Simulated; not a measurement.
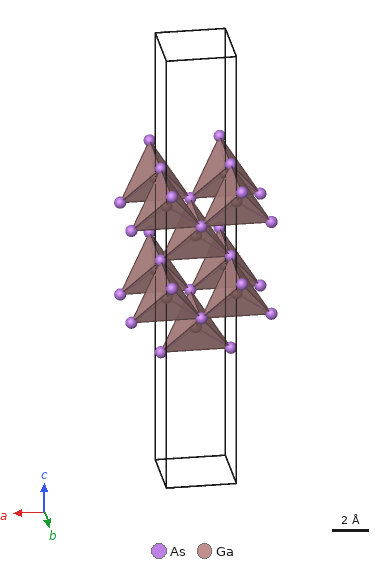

A polyhedral rendering, viewed from a general direction. Atoms at the boundary of the simulation cell (the box) are drawn once for each face, edge or corner they touch. A few atoms beyond the faces are included.

Explain the picture.

- Chemical formula Ga₄As₅.
- One cell contains 4 Ga, 5 As, 9 atoms in all.
- The polyhedra are GaAs4 tetrahedra; they share corners.
- The coordination shell of Ga holds four As in a tetrahedral arrangement at about 2.5 Å. As takes three kinds of site: two a cell with two Ga in a bent arrangement at about 2.5 Å; two a cell with four Ga in a tetrahedral arrangement at about 2.5 Å; one a cell with four Ga in a tetrahedral arrangement at about 2.5 Å.
- The bonds build Ga4As5 layers parallel to (001).

The structure was taken from a structure as deposited in the Crystallography Open Database, from which, or from its relaxed cell, a slab was cut. Earlier steps of the study may have refined or changed the cell and positions. It was run through an electronic-structure code as a DFT input.

The PBEsol single point behind this (9 atoms in its input) took 98 s of wall time on one thread (processor not recorded). The program was a development build.
